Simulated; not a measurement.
Input file:

```
crystal:
  lattice:
    - [0.0, 4.52758, 4.52758]
    - [4.52758, 0.0, 4.52758]
    - [4.52758, 4.52758, 0.0]
  atoms:
    - { symbol: Zn, position: [0.25, 0.25, 0.25] }
    - { symbol: Zn, position: [0.0, 0.0, 0.0] }
    - { symbol: In, position: [0.625, 0.625, 0.125] }
    - { symbol: In, position: [0.625, 0.125, 0.625] }
    - { symbol: In, position: [0.125, 0.625, 0.625] }
    - { symbol: In, position: [0.625, 0.625, 0.625] }
    - { symbol: O, position: [0.381105, 0.381105, 0.381105] }
    - { symbol: O, position: [0.856685, 0.381105, 0.381105] }
    - { symbol: O, position: [0.381105, 0.856685, 0.381105] }
    - { symbol: O, position: [0.381105, 0.381105, 0.856685] }
    - { symbol: O, position: [0.868895, 0.868895, 0.393315] }
    - { symbol: O, position: [0.868895, 0.393315, 0.868895] }
    - { symbol: O, position: [0.868895, 0.868895, 0.868895] }
    - { symbol: O, position: [0.393315, 0.868895, 0.868895] }
basis:
  ecutwfc: 500
kpoints:
  mp_grid: { grid: [6, 6, 6] }
hamiltonian:
  xc: r2scan
scf:
  occupations: { method: gaussian, width: 0.02 }
output:
  forces: true
  stress: true
  eigenvalues: true
  write_density: true
  write_potential: true
  elf: true
  volumetric_format: npy
relax:
  adjacent_minimum: "off"
  f_tol: 0.005
  max_steps: 80
  cell: { stress_tol: 0.05 }
```

Launched as:

```sh
dft run input.yaml --threads 4 --pin off --max-ram 10240MiB --backend cpu --events-out ev --progress --plain --runs-dir out
```

Below, planes, directions and counts refer to the conventional cell (a = 8.93 Å, b = 8.93 Å, c = 8.93 Å, α = 90.00°, β = 90.00°, γ = 90.00°).

The fields are those of the run's last geometry, not of the input's.

Space group Fd-3m; a cell that goes back to a database of computed crystals (as listed there, or changed since), not necessarily the ambient phase.

Computed with an electronic-structure code, DFT r2SCAN, scalar-relativistic, plane waves, PAW.

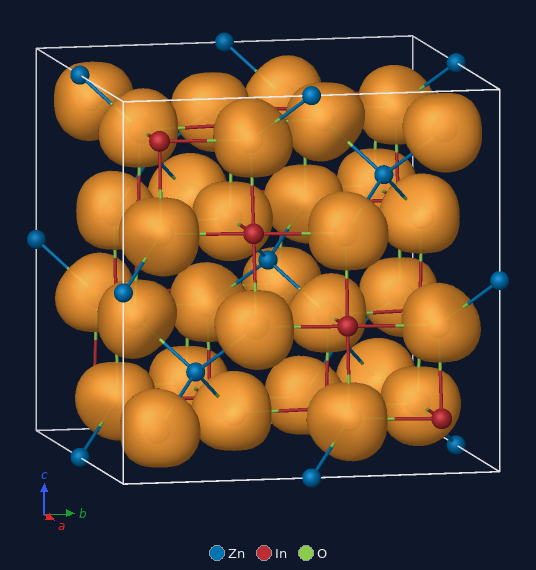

ZnIn2O4. Isosurface of the electron localisation function at 0.6 (orange), seen slightly off an axis. Only the valence region is drawn (cores and ρ < 0.01 e/Å³ removed). Sticks mark near contacts.

Core electrons are frozen (PAW), and the valence fields are smoothed inside the atomic spheres.

What do the ELF domains correspond to?

At this value the surface marks out 32 regions wrapped around O (the valence shell of each), counted in one cell of 56 atoms. Any copies at cell faces, edges or corners count once. Profiles from the grid: Zn–O (2.02 Å): the ELF peaks at about 0.85 in the valence shell of O, 0.6 Å from its nucleus, and is about 0.20 at the midpoint; no shared electron pair shows on this line. In–O (2.18 Å): the ELF peaks at about 0.80 in the valence shell of O, 0.6 Å from its nucleus, and is about 0.15 at the midpoint: no shared electron pair shows on this line.

Time and hardware: the r2SCAN cell relaxation behind this (14 atoms in its input) needed 1.7 min of wall time on 4 threads of Intel Xeon at 2.5 GHz (Skylake/Cascade Lake), with a peak memory of 1.3 GiB. The host was shared, and the program was a development build.
